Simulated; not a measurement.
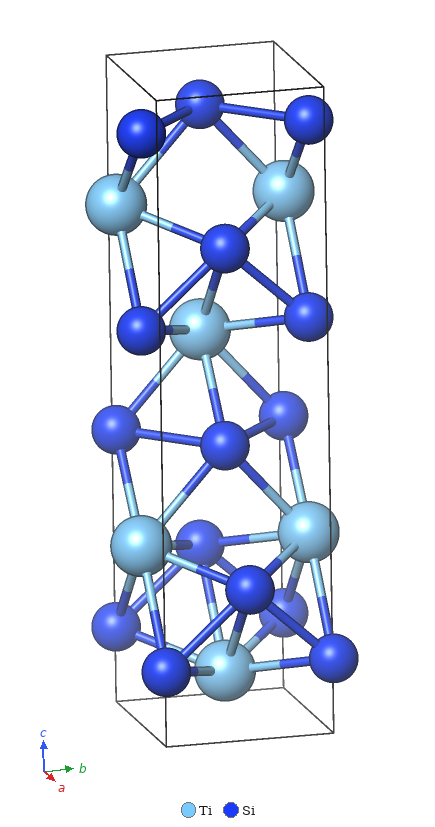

This ball-and-stick model is shown slightly off an axis. The wireframe shows the conventional unit cell.

Cell dimensions are a = 3.55 Å, b = 3.58 Å, c = 13.58 Å, α = 90.00°, β = 93.00°, γ = 90.00°.

A stick is drawn for Si–Si up to 2.58 Å, Si–Ti up to 3.26 Å (cut-off distances).

Question: Count the atoms and give the formula.

Answer: TiSi2. The cell holds 4 Ti, 8 Si, counting shared atoms by their share.

Question: Give the space group.

Answer: Pm (No. 6).

The cell started as a structure listed in the Materials Project. The cell was then strained or its atoms displaced on purpose. The program was used for an electronic-structure calculation on it.

At this level of theory the cell isn't at rest (force components up to 2.3 eV/Å), so its distances can differ from those at equilibrium, the more so the softer the solid.

Time and hardware: the PBE single point behind this (12 atoms in its input) took 2.6 min (wall time) on 2 threads of Intel Xeon at 2.5 GHz (Skylake/Cascade Lake), with a peak memory of 1.3 GiB. The host was shared, so the time is rough. The program was a development build.
